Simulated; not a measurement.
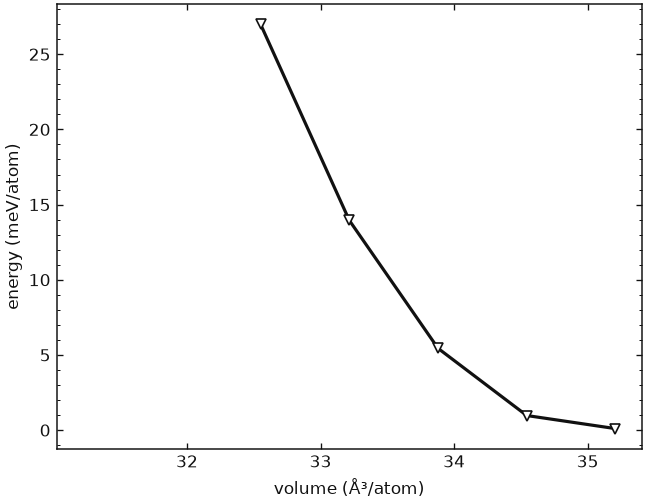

The figure shows the energy against volume for HgTe, space group F-43m (No. 216).

Cell as given: a = 4.546 Å, b = 4.546 Å, c = 4.546 Å, α = 60.00°, β = 60.00°, γ = 60.00°; 2 atoms.

How it was computed, with an electronic-structure code: plane-wave DFT, no spin polarisation; energies at scaled volumes of the given cell, shape and fractions fixed, counted from the fit's minimum, third-order Birch-Murnaghan fit. Level: r2SCAN with D4.

k mesh 7×7×7; occupations Fermi–Dirac; smearing width 0.05 eV; potentials built-in PAW; wave cutoff 500 eV; density cutoff 2000 eV.

The points at volume 31.22 Å³/atom and 31.89 Å³/atom are left out of the plot. What values does the calculation give there?

| volume (Å³/atom) | energy (meV/atom) |
| --- | --- |
| 31.22 | 68.90 |
| 31.89 | 45.10 |

Keep in mind: spin-orbit coupling left out, heavy elements.

The r2SCAN+D4 equation of state behind this (2 atoms in its input) took 32 s of wall time on 2 threads of Arm Neoverse V1. The host was shared, and the program was a development build.
